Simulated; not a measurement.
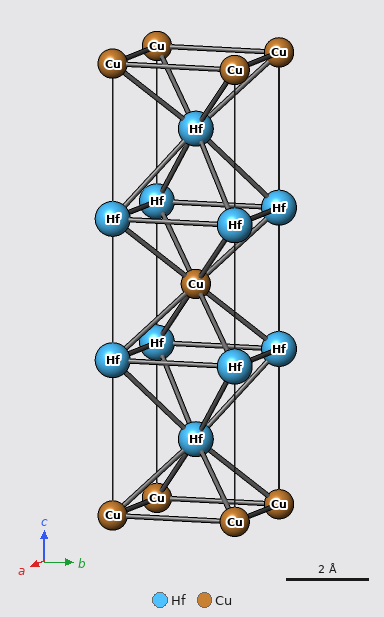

The figure gives a ball-and-stick picture of the atoms, viewed slightly off an axis. Atoms at the boundary of the conventional unit cell (the box) are drawn once for each face, edge or corner they touch.

Unit-cell dimensions: a = 3.18 Å, b = 3.18 Å, c = 11.19 Å, α = 90.00°, β = 90.00°, γ = 90.00°.

A stick is drawn for Cu–Cu up to 3.22 Å, Cu–Hf up to 3.19 Å, Hf–Hf up to 3.26 Å (cut-off distances).

### Formula?

Hf₂Cu. The cell holds 4 Hf, 2 Cu, counting shared atoms by their share.

### Which Bravais lattice does it have?

Body-centred tetragonal.

### Name the space group.

I4/mmm (No. 139), with Hf on 4e and Cu on 2a.

The cell started as a structure as deposited in the Crystallography Open Database. This is the structure after a relaxation with the program, DFT PBE, scalar-relativistic, plane waves, PAW.

Timing: the PBE cell relaxation behind this (3 atoms in its input) took 5.9 min of wall time on one thread of Arm Neoverse V2, with a peak memory of 1.2 GiB. The host was shared, and the program was a development build.
